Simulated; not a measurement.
System: CdTe (space group P6_3mc).

How it was computed, with an electronic-structure code: all-electron LAPW DFT, no spin polarisation; energies at scaled volumes of the given cell, shape and fractions fixed, counted from the fit's minimum, third-order Birch-Murnaghan fit. All runs: no spin polarisation.

k mesh 7×7×4; occupations Fermi–Dirac; smearing width 0.05 eV; potentials all electron LAPW, scalar relativistic.

Describe the result: the energy against volume, with one curve for each functional. The cases: r2SCAN; PBEsol.

The fitted equilibrium volumes, smallest first, are PBEsol 34.184, r2SCAN 35.278 Å³/atom. The fitted bulk moduli, smallest first, are r2SCAN 40.1, PBEsol 41.1 GPa.

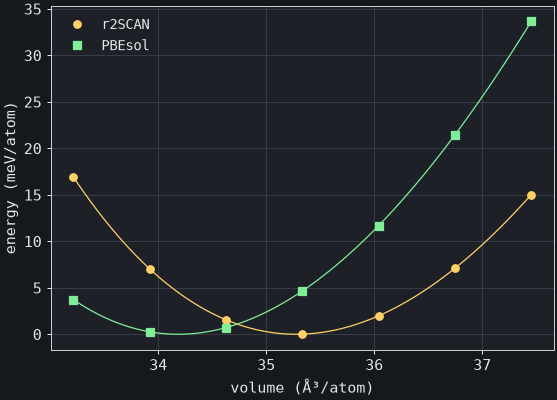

Caveats: the atomic fractions, and in a volume scan the shape, are frozen while scaling, which makes layered, chain and framework solids too stiff.

Wall time of the runs with 4 atoms in the input: PBEsol equation of state, 3.9 min; r2SCAN equation of state, 4.3 min. They ran on 2 threads of Arm Neoverse V1. This isn't a like-for-like benchmark. The hosts were shared, so the times are rough. The program was a development build.
